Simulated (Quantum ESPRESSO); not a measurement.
# Electronic-structure run, with input and output: TiRh (part 2 of 2)

The same run, continued: TiRh (P4/mmm, 2 atoms in the cell); Kohn-Sham DFT of a periodic cell, PBEsol, PseudoDojo 0.4.1 SR PBEsol standard, no spin polarisation (Quantum ESPRESSO 7.5); cutoff 1197.3 eV, 9×9×8 k-mesh, fermi-dirac of 0.05 eV. The structure derives from an entry of the Crystallography Open Database.

The program's output, continued
```
   -60.3321 -38.7511 -28.2305 -28.2124 -28.2119 -15.1113 -14.9978 -14.9961
    12.4098  14.0262  14.0960  15.7734  15.9683  16.6176  18.4571  19.0970
    19.7010  20.0962  20.6012  23.4682  29.5273  29.6617

          k = 0.1574 0.1574 0.4739 (  2811 PWs)   bands (ev):

   -60.3314 -38.7495 -28.2406 -28.2117 -28.2107 -15.1481 -14.9974 -14.9954
    13.2518  14.3246  14.4454  15.7168  16.1035  16.4950  18.1359  18.4473
    19.4984  19.9527  20.4503  21.8563  30.9043  31.3909

          k = 0.1574 0.1574-0.6319 (  2804 PWs)   bands (ev):

   -60.3311 -38.7489 -28.2448 -28.2116 -28.2100 -15.1632 -14.9980 -14.9944
    13.7437  14.4556  14.4783  15.6734  16.4311  16.4771  17.7983  18.0011
    19.2654  20.3112  20.3785  21.0820  31.9420  32.7388

          k = 0.1574 0.3148 0.0000 (  2838 PWs)   bands (ev):

   -60.3302 -38.7452 -28.2518 -28.2108 -28.2102 -15.0865 -15.0540 -14.9916
    12.2087  13.8752  14.1541  15.5913  16.2833  16.3097  18.8267  19.3266
    19.5517  19.8140  20.9673  25.6254  28.0049  29.2780

          k = 0.1574 0.3148 0.1580 (  2817 PWs)   bands (ev):

   -60.3299 -38.7443 -28.2520 -28.2157 -28.2097 -15.0864 -15.0662 -14.9912
    12.4163  14.0016  14.2502  15.5666  15.9939  16.4000  18.8194  19.2281
    19.5538  19.9106  20.8169  25.8630  27.0068  29.5624

          k = 0.1574 0.3148 0.3159 (  2821 PWs)   bands (ev):

   -60.3292 -38.7421 -28.2522 -28.2272 -28.2086 -15.1039 -15.0779 -14.9901
    12.9522  14.2025  14.6114  15.5335  15.7634  16.1988  18.7693  19.0244
    19.6128  19.9079  20.6755  24.3899  27.4866  30.3830

          k = 0.1574 0.3148 0.4739 (  2826 PWs)   bands (ev):

   -60.3286 -38.7400 -28.2523 -28.2390 -28.2075 -15.1349 -15.0761 -14.9888
    13.5601  14.2683  14.9539  15.5189  15.9379  16.0942  18.3571  18.7005
    19.5163  20.4175  20.4928  22.6038  28.7929  31.5210

          k = 0.1574 0.3148-0.6319 (  2808 PWs)   bands (ev):

   -60.3283 -38.7391 -28.2520 -28.2442 -28.2070 -15.1481 -15.0751 -14.9883
    13.9209  14.1513  15.0202  15.5010  15.8659  16.8253  17.6083  18.6541
    19.4382  20.3722  21.0981  21.5370  29.8543  30.6811

          k = 0.1574 0.4723 0.0000 (  2828 PWs)   bands (ev):

   -60.3269 -38.7359 -28.2947 -28.2062 -28.2055 -15.1848 -15.0494 -14.9848
    13.1376  14.2972  14.6812  15.3992  16.1255  16.2967  18.3938  18.9623
    19.3170  19.8319  20.6060  23.5549  30.0509  30.9508

          k = 0.1574 0.4723 0.1580 (  2819 PWs)   bands (ev):

   -60.3267 -38.7347 -28.2953 -28.2110 -28.2057 -15.1818 -15.0612 -14.9840
    13.2626  14.3779  14.6973  15.4413  15.9009  16.2384  18.5266  18.9743
    19.5059  19.7809  20.6572  23.8204  28.5102  31.1050

          k = 0.1574 0.4723 0.3159 (  2824 PWs)   bands (ev):

   -60.3260 -38.7319 -28.2967 -28.2244 -28.2045 -15.1746 -15.0898 -14.9821
    13.4866  14.2564  15.1301  15.5331  15.6987  16.0515  18.6929  18.9510
    19.5700  20.1646  20.7658  23.9690  26.9325  31.3802

          k = 0.1574 0.4723 0.4739 (  2816 PWs)   bands (ev):

   -60.3254 -38.7291 -28.2980 -28.2379 -28.2033 -15.1671 -15.1186 -14.9802
    13.6274  13.9897  15.3514  15.5356  15.9875  16.4399  18.3866  19.1329
    19.4634  20.6855  20.9393  22.9322  27.1222  29.8390

          k = 0.1574 0.4723-0.6319 (  2810 PWs)   bands (ev):

   -60.3251 -38.7279 -28.2985 -28.2435 -28.2028 -15.1636 -15.1310 -14.9794
    13.7203  13.8160  15.3736  15.3773  16.2172  17.4876  17.5713  19.1978
    19.5204  20.5430  21.6963  21.8898  27.8342  28.7954

          k = 0.1574 0.6297 0.0000 (  2812 PWs)   bands (ev):

   -60.3248 -38.7298 -28.3226 -28.2036 -28.2021 -15.2483 -15.0463 -14.9803
    13.9082  14.6582  14.8100  15.2941  16.2181  16.2950  18.0724  18.9284
    19.0182  19.8998  20.2798  22.2979  32.2407  32.4484

          k = 0.1574 0.6297 0.1580 (  2822 PWs)   bands (ev):

   -60.3245 -38.7284 -28.3235 -28.2081 -28.2030 -15.2443 -15.0572 -14.9792
    13.9498  14.5207  14.7670  15.3682  16.0442  16.4785  18.2558  18.6943
    19.2364  20.1634  20.5244  22.3623  30.0728  31.8076

          k = 0.1574 0.6297 0.3159 (  2814 PWs)   bands (ev):

   -60.3239 -38.7252 -28.3257 -28.2226 -28.2018 -15.2345 -15.0833 -14.9768
    13.8221  14.0812  15.2751  15.3717  15.7517  16.9578  18.5560  18.7346
    19.3264  20.7625  20.9125  22.4785  28.0045  29.8091

          k = 0.1574 0.6297 0.4739 (  2811 PWs)   bands (ev):

   -60.3232 -38.7219 -28.3278 -28.2371 -28.2006 -15.2248 -15.1091 -14.9745
    13.5711  13.8033  15.1683  15.3752  16.4147  17.6210  18.5449  19.0846
    19.2312  20.9552  21.4676  22.3619  26.8442  28.2780

          k = 0.1574 0.6297-0.6319 (  2806 PWs)   bands (ev):

   -60.3230 -38.7206 -28.3287 -28.2431 -28.2001 -15.2207 -15.1198 -14.9736
    13.4597  13.7119  15.1043  15.2578  17.1485  17.9485  18.2979  19.0394
    19.3884  20.8655  21.9592  21.9831  26.6284  27.6364

          k = 0.3148 0.3148 0.0000 (  2824 PWs)   bands (ev):

   -60.3274 -38.7365 -28.2513 -28.2469 -28.2064 -15.0856 -15.0671 -15.0480
    12.7699  14.0899  14.6089  15.2787  16.0682  16.1002  19.2107  19.2198
    19.2920  19.5362  21.1718  25.8659  27.8248  29.0227

          k = 0.3148 0.3148 0.1580 (  2824 PWs)   bands (ev):

   -60.3271 -38.7355 -28.2505 -28.2473 -28.2116 -15.0830 -15.0680 -15.0607
    12.9880  14.2662  14.6516  15.2557  15.8000  15.9942  19.1881  19.2625
    19.5585  19.6688  20.8228  26.4233  27.5698  27.9686

          k = 0.3148 0.3148 0.3159 (  2817 PWs)   bands (ev):

   -60.3264 -38.7331 -28.2485 -28.2484 -28.2240 -15.0940 -15.0740 -15.0701
    13.5379  14.7095  14.7617  15.2008  15.4981  15.6533  19.1356  19.1365
    19.9089  20.1437  20.2514  25.4066  27.7059  28.3367

          k = 0.3148 0.3148 0.4739 (  2816 PWs)   bands (ev):

   -60.3258 -38.7306 -28.2493 -28.2465 -28.2366 -15.1246 -15.0722 -15.0676
    14.0723  14.8000  14.8904  15.1389  15.4423  16.0013  18.4841  19.1112
    19.5580  20.1224  21.1189  23.5592  29.0613  29.2251

          k = 0.3148 0.3148-0.6319 (  2816 PWs)   bands (ev):

   -60.3255 -38.7296 -28.2495 -28.2457 -28.2419 -15.1374 -15.0731 -15.0647
    14.2742  14.6755  14.9608  15.0999  15.4274  16.9561  17.5689  19.2172
    19.2196  20.1923  22.0737  22.2923  29.7938  30.5665

          k = 0.3148 0.4723 0.0000 (  2808 PWs)   bands (ev):

   -60.3241 -38.7267 -28.2931 -28.2460 -28.2014 -15.1717 -15.0647 -15.0411
    13.3992  14.2066  15.0369  15.1435  15.7094  16.2710  18.8924  19.3365
    19.4703  19.8012  21.0412  24.0171  28.7782  30.6127

          k = 0.3148 0.4723 0.1580 (  2818 PWs)   bands (ev):

   -60.3239 -38.7255 -28.2931 -28.2455 -28.2070 -15.1697 -15.0646 -15.0533
    13.5948  14.3840  14.9867  15.1121  15.5442  16.1382  19.0650  19.1596
    19.7247  20.0046  20.8002  24.4841  28.7329  28.9603

          k = 0.3148 0.4723 0.3159 (  2813 PWs)   bands (ev):

   -60.3232 -38.7227 -28.2932 -28.2443 -28.2204 -15.1653 -15.0835 -15.0634
    13.9806  14.8009  14.8986  15.1239  15.2938  15.9601  18.9458  19.3060
    19.6214  20.4780  20.8933  25.1674  26.9366  29.1375

          k = 0.3148 0.4723 0.4739 (  2810 PWs)   bands (ev):

   -60.3226 -38.7199 -28.2934 -28.2431 -28.2339 -15.1612 -15.1130 -15.0623
    14.0996  14.6714  15.0248  15.0787  15.9672  16.0792  18.4019  19.2079
    19.6728  20.3918  21.8714  24.2080  27.1854  29.7178

          k = 0.3148 0.4723-0.6319 (  2812 PWs)   bands (ev):

   -60.3223 -38.7187 -28.2935 -28.2426 -28.2394 -15.1595 -15.1253 -15.0618
    14.0656  14.6371  15.0223  15.0320  16.0484  17.2080  17.4735  19.1238
    19.7017  20.3884  22.8908  22.9741  27.9647  28.9035

          k = 0.3148 0.6297 0.0000 (  2803 PWs)   bands (ev):

   -60.3220 -38.7202 -28.3215 -28.2440 -28.1982 -15.2323 -15.0581 -15.0366
    13.8536  14.1234  14.9351  15.3462  15.4057  17.0245  18.7898  19.1433
    19.8605  20.1932  20.7159  22.3710  30.1786  31.9291

          k = 0.3148 0.6297 0.1580 (  2813 PWs)   bands (ev):

   -60.3217 -38.7190 -28.3217 -28.2434 -28.2040 -15.2301 -15.0592 -15.0473
    13.9712  14.2798  14.8841  15.1220  15.4848  16.9995  18.8848  19.0657
    19.4231  20.7305  20.9508  22.6758  29.9420  30.4555

          k = 0.3148 0.6297 0.3159 (  2814 PWs)   bands (ev):

   -60.3211 -38.7159 -28.3223 -28.2418 -28.2180 -15.2250 -15.0785 -15.0564
    14.0119  14.6234  14.8257  15.1744  15.3855  17.0405  18.7393  19.0095
    19.3812  20.8971  21.8125  23.3466  28.0247  29.8256

          k = 0.3148 0.6297 0.4739 (  2807 PWs)   bands (ev):

   -60.3205 -38.7129 -28.3229 -28.2402 -28.2319 -15.2199 -15.1059 -15.0572
    13.9110  14.5488  14.8106  15.1241  16.2041  17.2691  18.3249  18.8091
    19.6853  20.8953  22.6917  23.7508  26.7393  28.2694

          k = 0.3148 0.6297-0.6319 (  2808 PWs)   bands (ev):

   -60.3202 -38.7117 -28.3232 -28.2394 -28.2378 -15.2178 -15.1174 -15.0573
    13.8542  14.5120  14.7878  15.0229  17.1959  17.4795  17.5622  18.7399
    19.8197  20.8678  23.4038  23.4138  26.5287  27.5440

          k = 0.4723 0.4723 0.0000 (  2794 PWs)   bands (ev):

   -60.3209 -38.7162 -28.2927 -28.2893 -28.1968 -15.1627 -15.1485 -15.0317
    13.4845  13.9302  14.7217  15.1420  16.0237  16.9024  19.2065  19.6536
    19.8051  20.0853  21.2565  23.5993  27.8545  31.6157

          k = 0.4723 0.4723 0.1580 (  2809 PWs)   bands (ev):

   -60.3206 -38.7150 -28.2918 -28.2893 -28.2024 -15.1610 -15.1499 -15.0446
    13.6787  14.1308  14.7205  15.0401  15.9974  16.6480  19.0932  19.5689
    19.8423  20.6862  20.9140  24.2762  27.8298  29.4657

          k = 0.4723 0.4723 0.3159 (  2804 PWs)   bands (ev):

   -60.3200 -38.7123 -28.2895 -28.2892 -28.2158 -15.1570 -15.1532 -15.0754
    14.0640  14.7276  14.7841  14.8522  15.9177  16.1825  18.8733  19.2983
    20.0481  20.5412  21.7626  25.6526  27.2163  27.8391

          k = 0.4723 0.4723 0.4739 (  2817 PWs)   bands (ev):

   -60.3194 -38.7095 -28.2891 -28.2872 -28.2293 -15.1564 -15.1530 -15.1061
    14.2891  14.7166  14.7537  15.8081  15.8481  15.9550  18.2903  19.0034
    20.2785  20.4092  22.8964  25.4005  27.2389  28.0119

          k = 0.4723 0.4723-0.6319 (  2798 PWs)   bands (ev):

   -60.3191 -38.7083 -28.2891 -28.2862 -28.2348 -15.1578 -15.1513 -15.1188
    14.3306  14.6677  14.7724  15.7511  15.8828  16.9345  17.4507  18.8887
    20.3757  20.3823  24.0032  24.0721  28.2964  28.7030

          k = 0.4723 0.6297 0.0000 (  2798 PWs)   bands (ev):

   -60.3188 -38.7094 -28.3203 -28.2897 -28.1938 -15.2140 -15.1454 -15.0256
    13.4552  13.7525  14.5822  14.7777  16.5320  18.0320  19.0679  19.8547
    20.2379  20.6473  21.1383  22.2274  28.4451  30.1475

          k = 0.4723 0.6297 0.1580 (  2802 PWs)   bands (ev):

   -60.3186 -38.7082 -28.3198 -28.2889 -28.1994 -15.2141 -15.1464 -15.0386
    13.5842  13.9970  14.5805  14.7603  16.4465  17.7681  18.9847  19.5346
    19.9541  21.0176  21.5351  22.9084  28.4199  30.1089

          k = 0.4723 0.6297 0.3159 (  2811 PWs)   bands (ev):

   -60.3179 -38.7054 -28.3186 -28.2868 -28.2128 -15.2142 -15.1487 -15.0700
    13.8710  14.5670  14.5921  14.8866  16.1767  17.3013  18.7506  18.9470
    20.1053  20.9612  22.7635  24.1602  28.2199  28.6118

          k = 0.4723 0.6297 0.4739 (  2799 PWs)   bands (ev):

   -60.3173 -38.7026 -28.3174 -28.2848 -28.2262 -15.2143 -15.1508 -15.1015
    14.1431  14.5419  14.7207  15.8214  15.8763  17.0344  18.1790  18.6391
    20.3067  20.9412  23.9542  25.2670  26.8132  28.3961

          k = 0.4723 0.6297-0.6319 (  2804 PWs)   bands (ev):

   -60.3170 -38.7015 -28.3169 -28.2839 -28.2318 -15.2144 -15.1514 -15.1146
    14.2987  14.4580  14.7763  15.6447  16.8429  16.9699  17.4304  18.5507
    20.3949  20.9347  24.9406  25.0196  26.6710  27.6197

          k = 0.6297 0.6297 0.0000 (  2812 PWs)   bands (ev):

   -60.3167 -38.7022 -28.3197 -28.3192 -28.1909 -15.2031 -15.2009 -15.0184
    13.1716  13.5760  14.3835  14.4341  17.6320  18.8148  19.6644  19.8899
    20.3430  21.1557  21.3232  21.6166  27.6927  28.9420

          k = 0.6297 0.6297 0.1580 (  2804 PWs)   bands (ev):

   -60.3165 -38.7012 -28.3187 -28.3183 -28.1964 -15.2044 -15.2027 -15.0323
    13.3161  13.8341  14.4052  14.4511  17.5698  18.4934  19.1804  19.2904
    20.3870  21.1795  22.0756  22.6339  27.6268  28.9010

          k = 0.6297 0.6297 0.3159 (  2796 PWs)   bands (ev):

   -60.3158 -38.6985 -28.3162 -28.3161 -28.2094 -15.2075 -15.2068 -15.0658
    13.6775  14.4542  14.4744  14.6216  17.3094  17.6650  18.5898  18.7620
    20.5010  21.1673  23.5812  24.2389  27.4758  28.8130

          k = 0.6297 0.6297 0.4739 (  2796 PWs)   bands (ev):

   -60.3152 -38.6959 -28.3139 -28.3136 -28.2225 -15.2110 -15.2105 -15.0991
    14.0681  14.5544  14.5786  15.6589  16.8805  17.0075  18.1341  18.3052
    20.6222  21.1764  25.0782  25.9963  27.2952  27.7873

          k = 0.6297 0.6297-0.6319 (  2794 PWs)   bands (ev):

   -60.3150 -38.6948 -28.3130 -28.3126 -28.2278 -15.2127 -15.2117 -15.1128
    14.2579  14.5684  14.6383  16.5127  16.6675  16.7665  17.4677  18.2456
    20.6750  21.1813  26.1749  26.5430  27.5131  27.6732

     the Fermi energy is    18.4572 ev

!    total energy              =    -353.14155454 Ry
     estimated scf accuracy    <          1.3E-12 Ry
     smearing contrib. (-TS)   =      -0.00151720 Ry
     internal energy E=F+TS    =    -353.14003734 Ry

     The total energy is F=E-TS. E is the sum of the following terms:
     one-electron contribution =     -97.91408930 Ry
     hartree contribution      =      64.80644110 Ry
     xc contribution           =     -54.89788369 Ry
     ewald contribution        =    -265.13450545 Ry

     convergence has been achieved in  11 iterations

     Forces acting on atoms (cartesian axes, Ry/au):

     atom    1 type  1   force =     0.00000000    0.00000000    0.00000000
     atom    2 type  2   force =     0.00000000    0.00000000    0.00000000

     Total force =     0.000000     Total SCF correction =     0.000000

     Computing stress (Cartesian axis) and pressure

          total   stress  (Ry/bohr**3)                   (kbar)     P=      -65.59
  -0.00051331   0.00000000   0.00000000          -75.51        0.00        0.00
   0.00000000  -0.00051331   0.00000000            0.00      -75.51        0.00
   0.00000000   0.00000000  -0.00031108            0.00        0.00      -45.76

=------------------------------------------------------------------------------=
   JOB DONE.
=------------------------------------------------------------------------------=
```

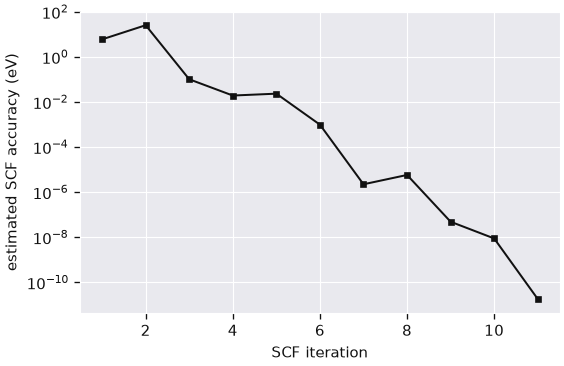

Fig. 1: Convergence of the self-consistent field: estimated SCF accuracy against the iteration. The field takes 11 iterations in all.

The run was set up as follows.

Input
```
&CONTROL
  calculation = 'scf'
  prefix = 'pwscf'
  outdir = './tmp'
  pseudo_dir = './pseudo'
  tprnfor = .true.
  tstress = .true.
  disk_io = 'low'
/
&SYSTEM
  ibrav = 0
  celldm(1) = 8
  nat = 2
  ntyp = 2
  ecutwfc = 88
  nbnd = 22
  occupations = 'smearing'
  smearing = 'fd'
  degauss = 0.00367493
/
&ELECTRONS
  conv_thr = 4d-10
  electron_maxstep = 120
  mixing_beta = 0.5
/
ATOMIC_SPECIES
Rh   102.9055 Rh.upf
Ti    47.8670 Ti.upf
CELL_PARAMETERS alat
  0.7058127075477   0.0000000000000   0.0000000000000
  0.0000000000000   0.7058127075477   0.0000000000000
  0.0000000000000   0.0000000000000   0.7913228146870
ATOMIC_POSITIONS crystal
Rh     0.0000000000    0.0000000000    0.0000000000
Ti     0.5000000000    0.5000000000    0.5000000000
K_POINTS automatic
9 9 8 0 0 0
```

File bands.in
```
&CONTROL
  calculation = 'bands'
  prefix = 'pwscf'
  outdir = './tmp'
  pseudo_dir = './pseudo'
  disk_io = 'low'
  verbosity = 'high'
/
&SYSTEM
  ibrav = 0
  celldm(1) = 8
  nat = 2
  ntyp = 2
  ecutwfc = 88
  nbnd = 22
  occupations = 'smearing'
  smearing = 'fd'
  degauss = 0.00367493
/
&ELECTRONS
  conv_thr = 1d-08
  electron_maxstep = 120
  mixing_beta = 0.5
  diago_full_acc = .true.
  startingwfc = 'random'
/
ATOMIC_SPECIES
Rh   102.9055 Rh.upf
Ti    47.8670 Ti.upf
CELL_PARAMETERS alat
  0.7058127075477   0.0000000000000   0.0000000000000
  0.0000000000000   0.7058127075477   0.0000000000000
  0.0000000000000   0.0000000000000   0.7913228146870
ATOMIC_POSITIONS crystal
Rh     0.0000000000    0.0000000000    0.0000000000
Ti     0.5000000000    0.5000000000    0.5000000000
K_POINTS crystal
60
 0.0000000000  0.0000000000  0.0000000000 1
 0.0000000000  0.1000000000  0.0000000000 1
 0.0000000000  0.2000000000  0.0000000000 1
 0.0000000000  0.3000000000  0.0000000000 1
 0.0000000000  0.4000000000  0.0000000000 1
 0.0000000000  0.5000000000  0.0000000000 1
 0.1000000000  0.5000000000  0.0000000000 1
 0.2000000000  0.5000000000  0.0000000000 1
 0.3000000000  0.5000000000  0.0000000000 1
 0.4000000000  0.5000000000  0.0000000000 1
 0.5000000000  0.5000000000  0.0000000000 1
 0.4375000000  0.4375000000  0.0000000000 1
 0.3750000000  0.3750000000  0.0000000000 1
 0.3125000000  0.3125000000  0.0000000000 1
 0.2500000000  0.2500000000  0.0000000000 1
 0.1875000000  0.1875000000  0.0000000000 1
 0.1250000000  0.1250000000  0.0000000000 1
 0.0625000000  0.0625000000  0.0000000000 1
 0.0000000000  0.0000000000  0.0000000000 1
 0.0000000000  0.0000000000  0.1000000000 1
 0.0000000000  0.0000000000  0.2000000000 1
 0.0000000000  0.0000000000  0.3000000000 1
 0.0000000000  0.0000000000  0.4000000000 1
 0.0000000000  0.0000000000  0.5000000000 1
 0.0000000000  0.0833333333  0.5000000000 1
 0.0000000000  0.1666666667  0.5000000000 1
 0.0000000000  0.2500000000  0.5000000000 1
 0.0000000000  0.3333333333  0.5000000000 1
 0.0000000000  0.4166666667  0.5000000000 1
 0.0000000000  0.5000000000  0.5000000000 1
 0.0833333333  0.5000000000  0.5000000000 1
 0.1666666667  0.5000000000  0.5000000000 1
 0.2500000000  0.5000000000  0.5000000000 1
 0.3333333333  0.5000000000  0.5000000000 1
 0.4166666667  0.5000000000  0.5000000000 1
 0.5000000000  0.5000000000  0.5000000000 1
 0.4500000000  0.4500000000  0.5000000000 1
 0.4000000000  0.4000000000  0.5000000000 1
 0.3500000000  0.3500000000  0.5000000000 1
 0.3000000000  0.3000000000  0.5000000000 1
 0.2500000000  0.2500000000  0.5000000000 1
 0.2000000000  0.2000000000  0.5000000000 1
 0.1500000000  0.1500000000  0.5000000000 1
 0.1000000000  0.1000000000  0.5000000000 1
 0.0500000000  0.0500000000  0.5000000000 1
 0.0000000000  0.0000000000  0.5000000000 1
 0.0000000000  0.5000000000  0.0000000000 1
 0.0000000000  0.5000000000  0.0833333333 1
 0.0000000000  0.5000000000  0.1666666667 1
 0.0000000000  0.5000000000  0.2500000000 1
 0.0000000000  0.5000000000  0.3333333333 1
 0.0000000000  0.5000000000  0.4166666667 1
 0.0000000000  0.5000000000  0.5000000000 1
 0.5000000000  0.5000000000  0.0000000000 1
 0.5000000000  0.5000000000  0.0833333333 1
 0.5000000000  0.5000000000  0.1666666667 1
 0.5000000000  0.5000000000  0.2500000000 1
 0.5000000000  0.5000000000  0.3333333333 1
 0.5000000000  0.5000000000  0.4166666667 1
 0.5000000000  0.5000000000  0.5000000000 1
```

Command:
```bash
OMP_NUM_THREADS=1 mpirun -n 2 pw.x -nk 2 -in pw.in > pw.out
OMP_NUM_THREADS=1 mpirun -n 2 pw.x -nk 2 -in bands.in > bands.out
```

Summary

```csv
quantity,value
outcome,converged
space group (tolerance 0.01 Å),P4/mmm (123)
electrons treated,29
free energy,−4804.7356 eV
Fermi energy,18.457 eV
gap on the k-point mesh,none (metallic)
pressure,−6.56 GPa
largest force (length of the vector),under 0.001 eV/Å
hardware,"2 threads of Arm Neoverse V1, 24 GiB of memory available, shared host"
wall time,59 s (CPU time 2 min)
peak memory,0.18 GiB
```

The cell is under a tension of 6.6 GPa at this level, so it is not at its volume of zero pressure.
